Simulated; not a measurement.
La₂O₃

Input

```
crystal:
  lattice:
    - [6.3702727145, 0.0, 0.0]
    - [-3.1851363572, 5.5168179998, 0.0]
    - [0.0, 0.0, 3.2898942108]
  atoms:
    - { symbol: La, position: [0.6666666667, 0.3333333333, 0.498103] }
    - { symbol: La, position: [0.3333333333, 0.6666666667, 0.501897] }
    - { symbol: O, position: [0.504607, 0.0, 0.0] }
    - { symbol: O, position: [0.0, 0.504607, 0.0] }
    - { symbol: O, position: [0.495393, 0.495393, 0.0] }
hamiltonian:
  xc: pbe
  pseudopotentials: { kind: paw }
kpoints:
  mp_grid: { grid: [5, 5, 8] }
scf:
  occupations: { method: fermi_dirac, width: 0.05 }
output:
  forces: true
  stress: true
  eigenvalues: true
  write_density: true
  write_potential: true
  elf: true
  volumetric_format: npy
```

Run with:

```sh
dft run input.yaml --threads 2 --pin off --max-ram 5120MiB --backend cpu --events-out ev --progress --plain --runs-dir out
```

Below, planes, directions and counts refer to the conventional cell (a = 6.37 Å, b = 6.37 Å, c = 3.29 Å, α = 90.00°, β = 90.00°, γ = 120.00°).

Space group P321; a cell that goes back to a database of computed crystals (as listed there, or changed since), not necessarily the ambient phase.

The calculation used Kohn-Sham DFT of a periodic cell, PBE, built-in PAW.

The density is the valence pseudo-density of a PAW calculation; it isn't the true density close to the nuclei.

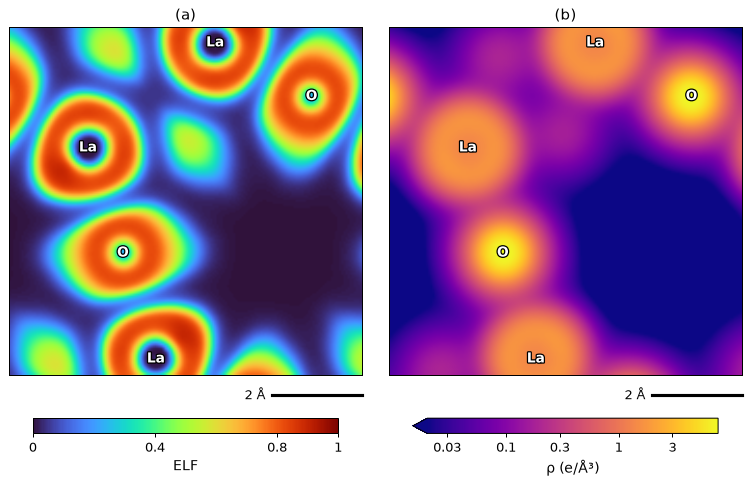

Figure 1. (a) electron localisation function; (b) valence pseudo-density on the (111) plane of the conventional cell.

**Read the bonding off the picture.**

- Atoms in the plane: La and O.
- La–O (2.47 Å): ρ is about 0.41 e/Å³ halfway; the ELF is about 0.25 at the midpoint (a closed-shell, largely ionic contact).
- The density dies away to nearly zero in the voids.
- The features right at La lie inside the PAW spheres, where the map follows smoothed inner orbitals and isn't to be read closely.

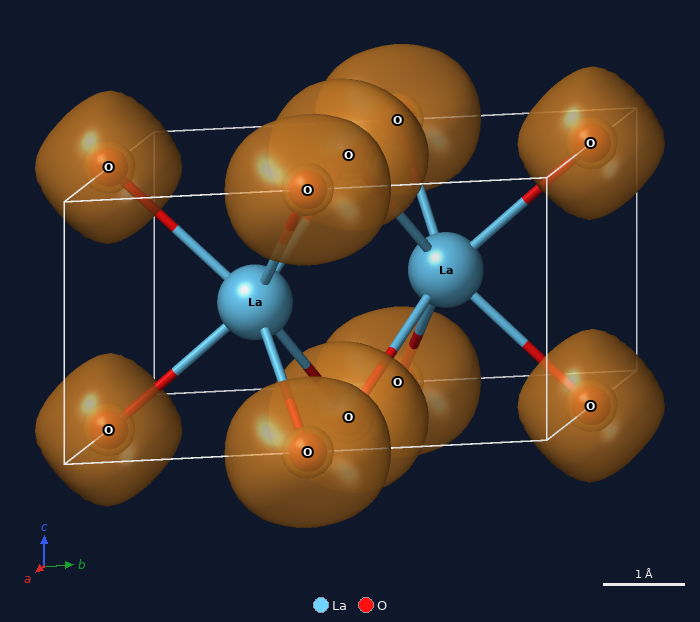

Figure 2. Isosurface of the electron localisation function at 0.65 (orange), seen slightly off an axis. Only the valence region is drawn (cores and ρ < 0.01 e/Å³ removed). Sticks mark near contacts.

**Describe the localisation domains.**

The surface consists of three regions wrapped around O (the valence shell of each), counted in one cell of 5 atoms. Regions shared between cells count once. Profiles from the grid: La–O (2.46 Å): the ELF is about 0.25 at the midpoint: an ionic contact with no shared pair.

**Metal or insulator at this level of theory?**

It is gapped, with a Kohn–Sham gap of 1.6 eV on the k-point mesh (the band edges may lie off the mesh, which would make the gap smaller).

The PBE single point behind this (5 atoms in its input) took 13 s (wall time) on 2 threads of Intel Xeon at 2.5 GHz (Skylake/Cascade Lake), with a peak memory of 0.42 GiB. The host was shared, so the time is rough. The program was a development build.
